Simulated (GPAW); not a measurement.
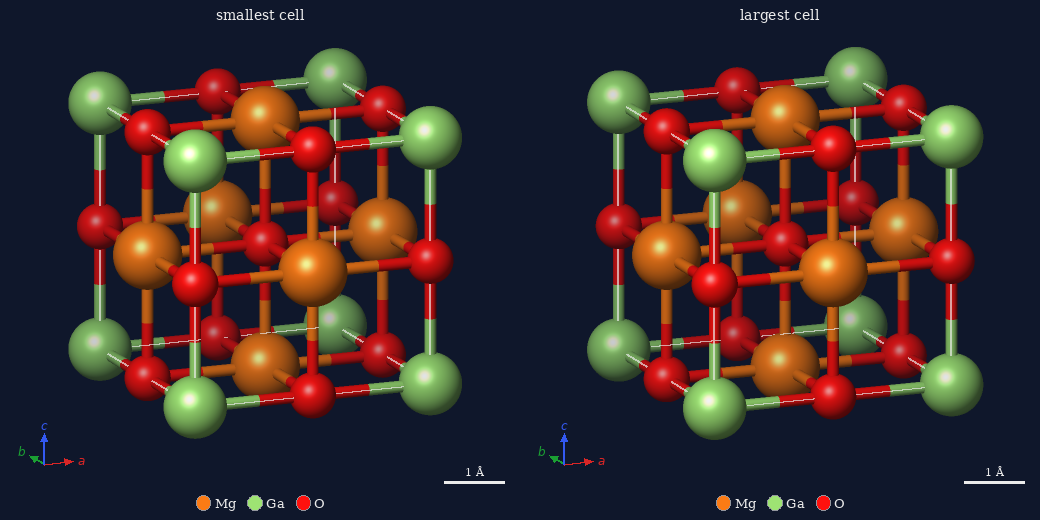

Mg₃GaO₄, space group Pm-3m (No. 221), relaxed (cell and atoms, zero pressure) with five choices of dispersion term on top of PBEsol; the smallest and the largest of the relaxed conventional cells are drawn to one scale (sticks follow a distance rule). The start was a structure listed in the Materials Project. It needn't be the stable form of this composition.

Alike in all runs: GPAW 26.7.0; functional PBEsol; potentials PAW data sets generated in the run's folder for this functional; cutoff 800 eV; k mesh 5 × 5 × 5 on the run's cell of 8 atoms; occupations fermi-dirac, width 0.05 eV; no spin polarisation; no spin-orbit coupling. All runs are metallic.

| level | volume (Å³/atom) | a (Å) |
| --- | --- | --- |
| D3 | 9.94 | 4.300 |
| D3(BJ)-ATM | 9.91 | 4.296 |
| none | 10.09 | 4.322 |
| D4 | ? | ? |
| D3(BJ) | 9.87 | 4.290 |

What does D4 give?

Answer. Volume 9.99 Å³/atom; a 4.307 Å. That is between D3 and none in volume.

Order the levels by the relaxed volume, smallest first.

Answer. D3(BJ) (9.87 Å³/atom), D3(BJ)-ATM (9.91 Å³/atom), D3 (9.94 Å³/atom), D4 (9.99 Å³/atom), none (10.09 Å³/atom). Rows within a few tenths of a per cent can't be told apart.

Caveat: the data sets keep Ga 3d, Li 1s and Be 1s frozen, and some such compounds lay over 1.5 % in volume off other programs; the grids may change between steps; an odd number of electrons without spin polarisation forces a metal, and a magnetic or distorted state may lie lower; pairwise dispersion terms can overbind metals strongly.

Run times: 5 timed runs behind this (inputs of 8 atoms) needed 96 s to 2.2 min of wall time each (median 2.1 min), on one thread of Arm Neoverse V2. Among them: PBEsol cell relaxation, 96 s; PBEsol+D3(BJ) cell relaxation, 2 min; PBEsol+D3 cell relaxation, 2.1 min; PBEsol+D4 cell relaxation, 2.2 min. The times give a sense of scale, and aren't a controlled comparison. The hosts were shared with other jobs, which can slow a run.
